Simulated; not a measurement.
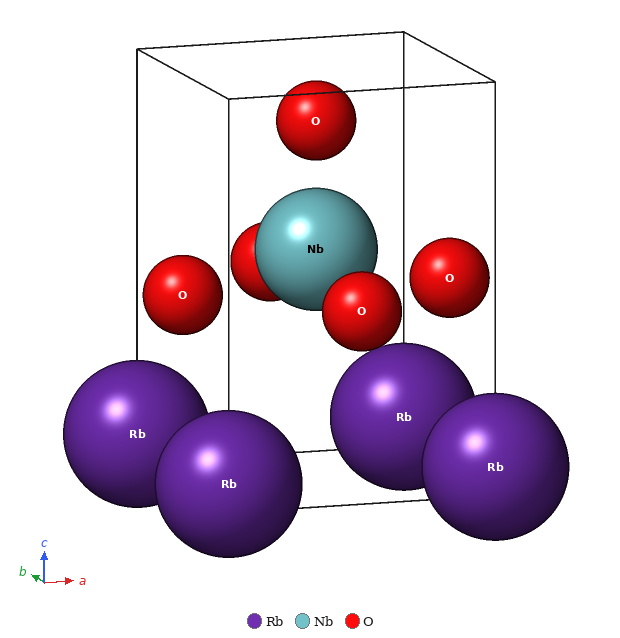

Spheres-only drawing of the structure, looking slightly off an axis. The lines enclose the simulation cell; boundary atoms appear with their images.

Input used:
```yaml
crystal:
  lattice:
    - [3.847020244, 0.0, 0.0]
    - [0.0, 3.847020244, 0.0]
    - [0.0, 0.0, 5.7441761863]
  atoms:
    - { symbol: Rb, position: [0.0, 0.0, 0.069670377] }
    - { symbol: Nb, position: [0.5, 0.5, 0.5555915367] }
    - { symbol: O, position: [0.5, 0.5, 0.8670283394] }
    - { symbol: O, position: [0.5, 0.0, 0.4660548734] }
    - { symbol: O, position: [0.0, 0.5, 0.4660548734] }
basis:
  ecutwfc: 500
kpoints:
  mp_grid: { grid: [8, 8, 6] }
  band_path:
    path:
      - [[0.0, 0.0, 0.0], [0.0, 0.5, 0.0], [0.5, 0.5, 0.0], [0.0, 0.0, 0.0], [0.0, 0.0, 0.5], [0.0, 0.5, 0.5], [0.5, 0.5, 0.5], [0.0, 0.0, 0.5]]
      - [[0.0, 0.5, 0.0], [0.0, 0.5, 0.5]]
      - [[0.5, 0.5, 0.0], [0.5, 0.5, 0.5]]
    npoints: 14
hamiltonian:
  xc: r2scan
scf:
  occupations: { method: gaussian, width: 0.02 }
  n_extra_bands: 12
output:
  forces: true
  stress: true
  eigenvalues: true
  populations: true
  dos: { projected: true, de: 0.02, nscf_kmesh: { grid: [12, 12, 9] } }
  bader: true
  write_density: true
  write_potential: true
  elf: true
  volumetric_format: npy
```
Run as:
```sh
dft run input.yaml --threads 1 --pin off --max-ram 2560MiB --backend cpu --events-out ev --progress --plain --runs-dir out
```

Theory: DFT r2SCAN, scalar-relativistic, plane waves, PAW. Numerical settings: wavefunction cutoff 500 eV, the zone sampled with 8×8×6 points, Gaussian smearing of 0.02 eV, no spin polarisation.

Q: State the Bader charges by element.

A: Rb +0.87 e; Nb +2.77 e; O -1.25 to -1.14 e.

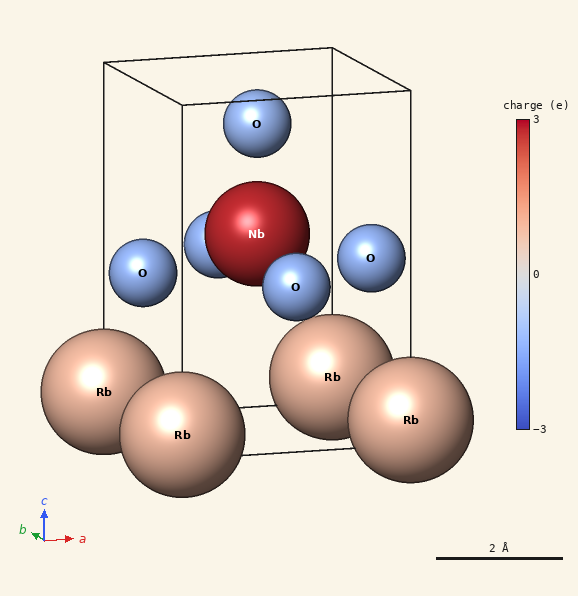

The atoms coloured by those charges.

The cell started as a measured structure from the Crystallography Open Database. Earlier steps of the study may have refined or changed the cell and positions. An electronic-structure calculation with the program was run on it.

Timing: the r2SCAN single point behind this (5 atoms in its input) took 2.3 min of wall time on one thread of Arm Neoverse V2. The host was shared, so the time is rough. The program was a development build.
